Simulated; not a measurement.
Structure data:

```xyz
8
Lattice="6.5430 0.0000 0.0000 0.0000 6.5430 0.0000 0.0000 0.0000 6.4782" Properties=species:S:1:pos:R:3 pbc="T T T"
Sb    4.9072    1.6357    1.6196
Sb    1.6357    4.9072    1.6195
Sb    1.6357    1.6357    4.8587
In    0.0000    0.0000    0.0000
Sb    4.9072    4.9072    4.8587
In    3.2715    3.2715    0.0000
In    3.2715    0.0000    3.2391
In    0.0000    3.2715    3.2391
```

> Describe what this structure looks like.

The material is InSb. Strictly the space group is I-4m2 (No. 119, within 0.01 Å). It is a distorted form of a face-centred cubic structure, space group F-43m (No. 216) within 0.25 Å: zinc blende (sphalerite type). Cell content: 4 In, 4 Sb, that is 4 formula units. Sb is linked to four In in a tetrahedral arrangement at 2.82 Å. Each In atom has four Sb in a tetrahedral arrangement at 2.82 Å around it. The bonds build a three-dimensional framework.

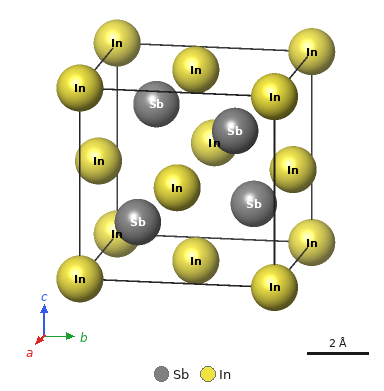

Spheres-only drawing of the structure, looking slightly off an axis. The drawn cell (a repeat of the simulation cell) is outlined; an atom on or near a face, edge or corner is repeated at each equivalent position.

Provenance: a structure as deposited in the Crystallography Open Database. The cell was then strained or its atoms displaced on purpose. It went into a calculation with the program.

Time and hardware: the run behind this (2 atoms in its input) took 16 s of wall time on one thread of Arm Neoverse V2, with a peak memory of 0.48 GiB. Launch command: `dft run input.yaml --threads 1 --pin off --max-ram 3072MiB --backend cpu --events-out ev --progress --plain --runs-dir out`. The host was shared, so the time is rough. The program was a development build.
